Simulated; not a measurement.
# TiSi: one change and its effect

System: TiSi (Amm2, 2 atoms in the cell).
Method of the first run: Kohn-Sham DFT of a periodic cell, PBEsol0, built-in PAW, no spin polarisation.

The structure derives from a Materials Project entry. Text and figures count atoms from 1; the logs count them from 0 in places.

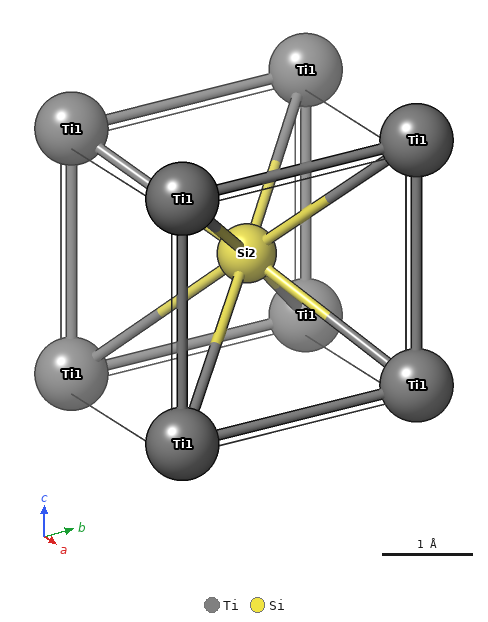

**Figure 1.** The starting structure (ball-and-stick view of the cell of the calculation, seen slightly off an axis; atoms are numbered from 1 in the order of the input). An atom can appear more than once, as a periodic image.

### Input, the first run
```yaml
crystal:
  lattice:
    - [3.798949, 0.0, 0.0]
    - [0.0, 1.806697, 2.139481]
    - [0.0, -1.806697, 2.139481]
  atoms:
    - { symbol: Ti, position: [0.0, 0.044836, 0.044836] }
    - { symbol: Si, position: [0.5, 0.556664, 0.556664] }
hamiltonian:
  xc: { exchange: pbesol, correlation: pbesol, exx: { coeff: 0.25 } }
  pseudopotentials: { kind: paw }
kpoints:
  mp_grid: { grid: [4, 5, 5] }
scf:
  occupations: { method: fermi_dirac, width: 0.05 }
output:
  forces: true
  stress: true
  eigenvalues: true
relax:
  f_tol: 0.01
  max_steps: 40
  cell: { stress_tol: 0.05 }
```

Command:
```bash
dft run input.yaml --threads 2 --pin off --max-ram 5632MiB --backend cpu --events-out ev --progress --plain --runs-dir out
```

Hardware: 2 threads of Arm Neoverse V2, 24 GiB of memory available, shared host.

### Output, shortened to warnings, some set-up lines, iterations and results (the first run)
```
Basis set: ecut = 420 eV, 573 PW (Γ), exchange–correlation on 54×40×40 points (8 copies of the dense FFT grid, shifted against one another)
Symmetry: 4 space group operations
k-points: 27 of 100 (time reversal used)
Initial density: superposition of atomic densities (neutral atoms: chi_scale 0, normalization atom), corrected by the library's trained network
[...]
SCF iter   1: F=—  HF=-3096.561015 eV  |F-HF|=—  |Δ(HF+E_count)|=         —  Δρ=9.12e-3  dr2=2.43e-2  ethr=1.77e-3  ⟨swp⟩=5.4  Hψ=1364  notcnv=0
SCF iter   2: F=—  HF=-3096.557518 eV  |F-HF|=—  |Δ(HF+E_count)|=   3.50e-3  Δρ=5.26e-3  dr2=9.66e-3  ethr=1.52e-4  ⟨swp⟩=2.0  Hψ=649  notcnv=0  defer=1
SCF iter   3: F=—  HF=-3096.556290 eV  |F-HF|=—  |Δ(HF+E_count)|=   1.23e-3  Δρ=1.19e-3  dr2=7.54e-4  ethr=4.61e-6  ⟨swp⟩=2.5  Hψ=1432  notcnv=0
SCF iter   4: F=—  HF=-3096.556182 eV  |F-HF|=—  |Δ(HF+E_count)|=   1.08e-4  Δρ=4.18e-4  dr2=7.07e-5  ethr=4.61e-6  ⟨swp⟩=2.2  Hψ=553  notcnv=0
SCF iter   5: F=—  HF=-3096.556181 eV  |F-HF|=—  |Δ(HF+E_count)|=   1.32e-6  Δρ=4.94e-5  dr2=5.65e-7  ethr=4.42e-7  ⟨swp⟩=3.9  Hψ=654  notcnv=0
[... 239 lines ...]
SCF 28 converged in 10 iterations: F = -3108.282869 eV  dr2 = 5.51e-12
SCF iter   1: F=—  HF=-3108.282869 eV  |F-HF|=—  |Δ(HF+E_count)|=         —  Δρ=5.16e-7  dr2=7.96e-11  ethr=8.61e-11  ⟨swp⟩=9.5  Hψ=1145  notcnv=0
SCF iter   2: F=-3108.282869 eV  HF=-3108.282869 eV  |F-HF|=5.46e-12  |Δ(HF+E_count)|=  6.37e-12  Δρ=1.86e-7  dr2=4.12e-12  ethr=1.00e-12  ⟨swp⟩=3.5  Hψ=649  notcnv=0
SCF 29 converged in 2 iterations: F = -3108.282869 eV  dr2 = 4.12e-12
relax step   8: F+E_penalty+E_count = -3108.28286891 eV  Δ(F+E_penalty+E_count) = +1.829e-4 eV  max|allowed force component| = 2.410e-4 eV/Å  Δτ_max = 0.0000 Å  P = +0.011 …
basis re-selected at this cell: Δ(F+E_penalty+E_count) = +1.829e-4 eV, ΔP = +0.006 GPa vs the last step (what re-selecting the basis moved, of the pressure what is left beyond the Pulay correction that the steps carried, after the strain that the cell walked since its last selection, with what the …
hybrid SCF converged: 2 outer / 12 inner (+0 warm-up), last move |dexx| = 2.21e-11 eV, tail = 1.00e-11 eV
Stability not checked: this state was not tested for a lower state beside it, because the functional holds exact exchange (a hybrid, or Hartree-Fock), whose exchange loop this test does not read (fock_operator; see scf.lower_state_search)
Free energy (F): -3108.282869 eV
Frozen-core exchange: fock
Harris-Foulkes:  -3108.282869 eV  (|F-HF|=5.46e-12)
Internal energy: -3108.280580 eV  (E = F + TS)
E sigma→0 (E₀):  -3108.281724 eV
Entropy (-TS):   -0.002289 eV (-1.145 meV/atom)
Fermi energy:    13.451625 eV
--- Per-component energies (eV) ---
  E_band       = -163.296366
  E_kinetic    = 317.683112
  E_local      = -930.121851  (includes V_loc(G=0)·N_el)
  E_nonlocal   = 32.498504
  E_hartree    = 398.313572
  E_xc         = -119.983279
  E_vxc        = -133.789812  (∫ρ·V_xc dr)
  E_exx        = -51.850940  (= α·E_x^exact, valence–valence)
  E_paw        = -1515.113249  (= ΣΔE_a)
  E_vpaw       = -142.491684  (= ΣTr[D̂ρ^β])
  E_aug_tail   = 0.000131  (compensation charges beyond the density's cutoff)
  E_ewald      = -1239.607672
  E_core_change = -0.098908  (= ΣΔE_core)
  E_smearing   = -0.002289  (= −TS)
  E_closure    = 0.000000  (closes the sum)
  Σ components = -3108.282869   (vs F -3108.282869, Δ=0.00e0)
--- Forces (eV/Å), atoms counted from 1 ---
  atom   1  Ti    -0.00000000    -0.00000000    -0.00024107
  atom   2  Si     0.00000000     0.00000000     0.00024102
  max |Σ_I F_I| component: 4.96e-8 eV/Å
--- Stress (GPa, compression-positive) ---
        0.032033       0.000000      -0.000000
        0.000000      -0.022053       0.000000
       -0.000000       0.000000       0.022729
  P = ⅓ Tr σ = 0.0109 GPa (0.109 kbar)
--- Relaxed structure (7 steps of the walk, 7 accepted, 1 SCFs on fresh bases) ---
[...]
```

The second run used a changed input.

### The two runs side by side

```tsv
quantity	the first run	the second run
outcome	converged	converged
free energy per atom (eV)	−1554.1414	−1572.6645
energy per atom, smearing taken to zero (eV)	−1554.1409	−1572.6639
gap on the mesh (eV)	0.00	0.00
pressure (GPa)	0.01	0.00
volume per atom (Å³)	14.25	15.12
largest force (eV/Å)	0.000	0.000
irreducible k-points	27	27
wall time (shared host)	83 s	91 s
```

Which change of the input explains these differences?

The change (lines with − go, lines with + come):
```diff
-  xc: { exchange: pbesol, correlation: pbesol, exx: { coeff: 0.25 } }
+  xc: b3lyp
```

The total energies belong to different methods, so their difference says nothing on which is more stable or more accurate. The volume per atom goes from 14.25 to 15.12 Å³.

### Output, shortened to warnings, some set-up lines, iterations and results (the second run)
```
Basis set: ecut = 420 eV, 573 PW (Γ), exchange–correlation on 54×40×40 points (8 copies of the dense FFT grid, shifted against one another)
Symmetry: 4 space group operations
k-points: 27 of 100 (time reversal used)
Initial density: superposition of atomic densities (neutral atoms: chi_scale 0, normalization atom), corrected by the library's trained network
[...]
SCF iter   1: F=—  HF=-3144.386410 eV  |F-HF|=—  |Δ(HF+E_count)|=         —  Δρ=9.66e-3  dr2=2.70e-2  ethr=1.77e-3  ⟨swp⟩=5.5  Hψ=1343  notcnv=0
SCF iter   2: F=—  HF=-3144.380358 eV  |F-HF|=—  |Δ(HF+E_count)|=   6.05e-3  Δρ=5.72e-3  dr2=1.05e-2  ethr=1.69e-4  ⟨swp⟩=2.2  Hψ=655  notcnv=0  defer=1
SCF iter   3: F=—  HF=-3144.377829 eV  |F-HF|=—  |Δ(HF+E_count)|=   2.53e-3  Δρ=8.02e-4  dr2=1.72e-4  ethr=9.10e-7  ⟨swp⟩=3.9  Hψ=1506  notcnv=0
SCF iter   4: F=—  HF=-3144.377806 eV  |F-HF|=—  |Δ(HF+E_count)|=   2.29e-5  Δρ=1.60e-4  dr2=7.47e-6  ethr=9.10e-7  ⟨swp⟩=3.8  Hψ=681  notcnv=0
SCF iter   5: F=—  HF=-3144.377808 eV  |F-HF|=—  |Δ(HF+E_count)|=   2.32e-6  Δρ=5.81e-5  dr2=1.51e-6  ethr=4.67e-8  ⟨swp⟩=3.6  Hψ=698  notcnv=0
[... 221 lines ...]
SCF 27 converged in 2 iterations: F = -3145.328947 eV  dr2 = 7.38e-12
SCF iter   1: F=—  HF=-3145.328947 eV  |F-HF|=—  |Δ(HF+E_count)|=         —  Δρ=3.79e-7  dr2=6.51e-12  ethr=1.25e-12  ⟨swp⟩=12.7  Hψ=1353  notcnv=0
SCF iter   2: F=-3145.328947 eV  HF=-3145.328947 eV  |F-HF|=1.86e-11  |Δ(HF+E_count)|=  5.50e-11  Δρ=1.93e-7  dr2=2.00e-12  ethr=1.00e-12  ⟨swp⟩=2.0  Hψ=546  notcnv=0
SCF 28 converged in 2 iterations: F = -3145.328947 eV  dr2 = 2.00e-12
relax step  10: F+E_penalty+E_count = -3145.32894666 eV  Δ(F+E_penalty+E_count) = -1.548e-6 eV  max|allowed force component| = 3.240e-6 eV/Å  Δτ_max = 0.0000 Å  P = +0.001 …
basis re-selected at this cell: Δ(F+E_penalty+E_count) = -1.548e-6 eV, ΔP = +0.000 GPa vs the last step (what re-selecting the basis moved, of the pressure what is left beyond the Pulay correction that the steps carried, after the strain that the cell walked since its last selection, with what the …
hybrid SCF converged: 2 outer / 4 inner (+0 warm-up), last move |dexx| = 1.36e-12 eV, tail = 5.00e-12 eV
Stability not checked: this state was not tested for a lower state beside it, because the functional holds exact exchange (a hybrid, or Hartree-Fock), whose exchange loop this test does not read (fock_operator; see scf.lower_state_search)
Free energy (F): -3145.328947 eV
Frozen-core exchange: fock
Harris-Foulkes:  -3145.328947 eV  (|F-HF|=1.86e-11)
Internal energy: -3145.326607 eV  (E = F + TS)
E sigma→0 (E₀):  -3145.327777 eV
Entropy (-TS):   -0.002339 eV (-1.170 meV/atom)
Fermi energy:    13.030409 eV
--- Per-component energies (eV) ---
  E_band       = -165.552495
  E_kinetic    = 315.802568
  E_local      = -965.275421  (includes V_loc(G=0)·N_el)
  E_nonlocal   = 33.384484
  E_hartree    = 410.348460
  E_xc         = -125.561043
  E_vxc        = -138.256750  (∫ρ·V_xc dr)
  E_exx        = -41.326240  (= α·E_x^exact, valence–valence)
  E_paw        = -1556.667028  (= ΣΔE_a)
  E_vpaw       = -149.251921  (= ΣTr[D̂ρ^β])
  E_aug_tail   = 0.000129  (compensation charges beyond the density's cutoff)
  E_ewald      = -1215.910202
  E_core_change = -0.122314  (= ΣΔE_core)
  E_smearing   = -0.002339  (= −TS)
  E_closure    = 0.000000  (closes the sum)
  Σ components = -3145.328947   (vs F -3145.328947, Δ=-4.55e-13)
--- Forces (eV/Å), atoms counted from 1 ---
  atom   1  Ti     0.00000000     0.00000000    -0.00000328
  atom   2  Si    -0.00000000    -0.00000000     0.00000320
  max |Σ_I F_I| component: 7.94e-8 eV/Å
--- Stress (GPa, compression-positive) ---
        0.000698      -0.000000       0.000000
       -0.000000       0.000487       0.000000
        0.000000       0.000000       0.002302
  P = ⅓ Tr σ = 0.0012 GPa (0.012 kbar)
--- Relaxed structure (8 steps of the walk, 8 accepted, 2 SCFs on fresh bases) ---
  F+E_penalty+E_count = -3145.32894666 eV   max|allowed force component| = 3.240e-6 eV/Å   (the final SCF, on the basis selected at the relaxed cell)
  cell:  # Å, volume = 30.2429 Å³
[...]
```

For the second run: Points of doubt noted for this run: forces on files of another functional.
